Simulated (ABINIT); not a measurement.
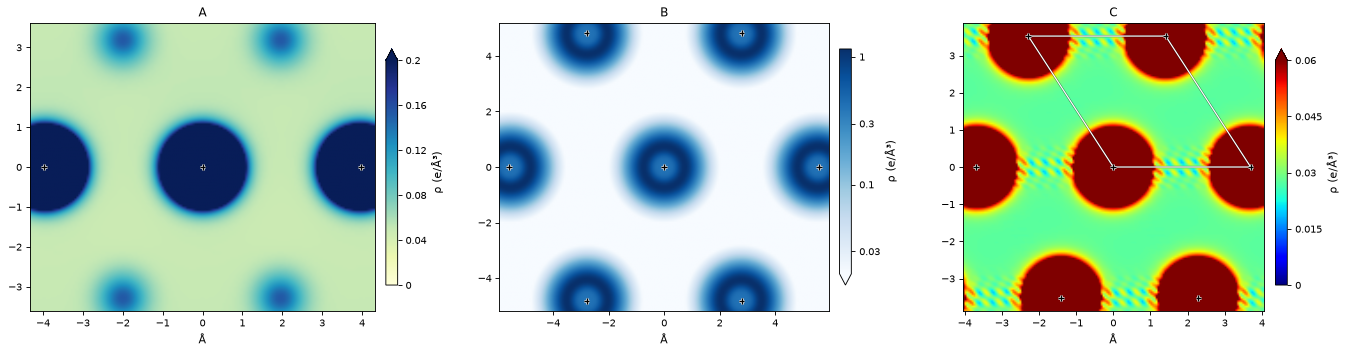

The valence charge density (pseudo) of 3 systems, each on a plane through atoms (crosses mark nuclei in the plane).

All numbers below come from Kohn-Sham DFT of a periodic cell, PBE, JTH PAW PBE v2.0 in ABINIT 10.8.3.

System 1: Na, the (11̄0) plane of the conventional cell. Space group P-1.

System 2: Cs, the (111) plane of the conventional cell. Space group Fm-3m; a cell that goes back to a database of computed crystals (as listed there, or changed since), not necessarily the ambient phase.

```yaml
crystal:
  lattice:
    - [7.89667, 0.00000, 0.00000]
    - [0.00000, 7.89667, 0.00000]
    - [0.00000, 0.00000, 7.89667]
  atoms:
    - { symbol: Cs, position: [0.00000, 0.00000, 0.00000] }
    - { symbol: Cs, position: [0.50000, 0.50000, 0.00000] }
    - { symbol: Cs, position: [0.50000, 0.00000, 0.50000] }
    - { symbol: Cs, position: [0.00000, 0.50000, 0.50000] }
```

System 3: Ca, the (010) plane of the conventional cell. Space group P-1.

Question: Match each panel to its system.

Answer: Panel A is system 3, Ca: the plane holds Ca. Panel B is system 2, Cs: the plane holds Cs. Cs–Cs (5.58 Å): ρ is about 0.01 e/Å³ halfway. Panel C is system 1, Na: the plane holds Na. Na–Na (3.79 Å): the density is about 0.03 e/Å³ at the midpoint.

Time and hardware: 3 timed runs behind this (PBE single point) took 14 s to 3.4 min of wall time each, on one thread of Arm Neoverse V1. Launch command: `abinit run.abi > log 2>&1`. The hosts were shared with other jobs.
